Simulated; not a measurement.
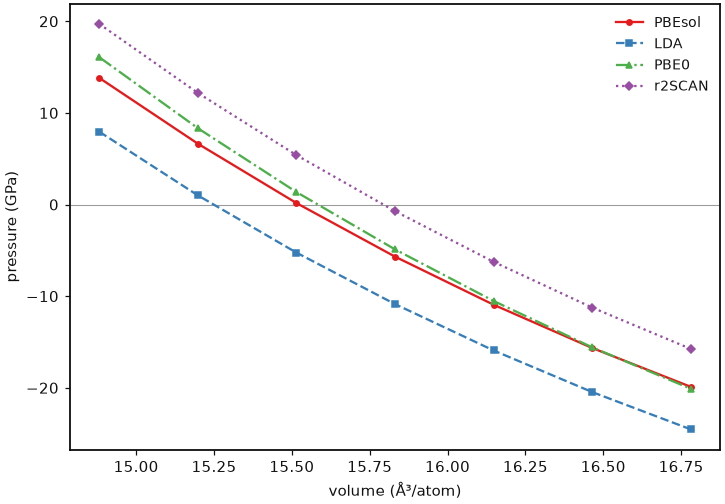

The plot gives the computed pressure against volume, with one curve for each functional, for MoW (space group Cmmm).

How it was computed, with an electronic-structure code: plane-wave DFT, no spin polarisation; energies at scaled volumes of the given cell, shape and fractions fixed, counted from the fit's minimum, third-order Birch-Murnaghan fit. All runs: no spin polarisation.

```tsv
setting	value
occupations	Fermi–Dirac
smearing width	0.05 eV
potentials	built-in PAW
```

Settings that differ: PBEsol: density cutoff 1680 eV, wave cutoff 420 eV, k mesh 10×10×6; LDA: density cutoff 1680 eV, wave cutoff 420 eV, k mesh 10×10×6; PBE0: density cutoff 1680 eV, wave cutoff 420 eV, k mesh 6×6×4; r2SCAN: density cutoff 2000 eV, wave cutoff 500 eV, k mesh 10×10×6.

Order the curves by fitted equilibrium volume, smallest first.

Answer. LDA 15.247, PBEsol 15.522, PBE0 15.581, r2SCAN 15.792 Å³/atom.

Order the curves by fitted bulk modulus, smallest first.

Answer. r2SCAN 293.8, PBEsol 300.6, LDA 312.4, PBE0 317.7 GPa.

For PBEsol: what does the pressure do across the range?

Answer. It falls from 13.82 GPa at volume 14.88 Å³/atom to −19.90 GPa at 16.78 Å³/atom, and changes sign near 15.52 Å³/atom.

For LDA: how does the pressure vary with volume?

Answer. It falls from 7.95 GPa at volume 14.88 Å³/atom to −24.54 GPa at 16.78 Å³/atom, and changes sign near 15.25 Å³/atom.

Limits of the calculation: coarse k mesh (PBE0); the atomic fractions, and in a volume scan the shape, are frozen while scaling, which makes layered, chain and framework solids too stiff.

Timing: 32 timed runs behind this (inputs of 2 atoms) took 2.6 s to 5.4 min of wall time each (median 6.2 s), on 1 to 2 threads of Intel Xeon at 2.3 GHz or Intel Xeon at 2.7 GHz. For example: PBEsol single point (7 runs), 2.6 to 4.9 s each on one thread; r2SCAN single point (7 runs), 6.1 to 8.9 s each on one thread; PBE0 single point (7 runs), 38 to 70 s each on 2 threads; PBE0 equation of state, 5.4 min on 2 threads. This isn't a like-for-like benchmark. The hosts were shared, so the times are rough. The program was a development build.
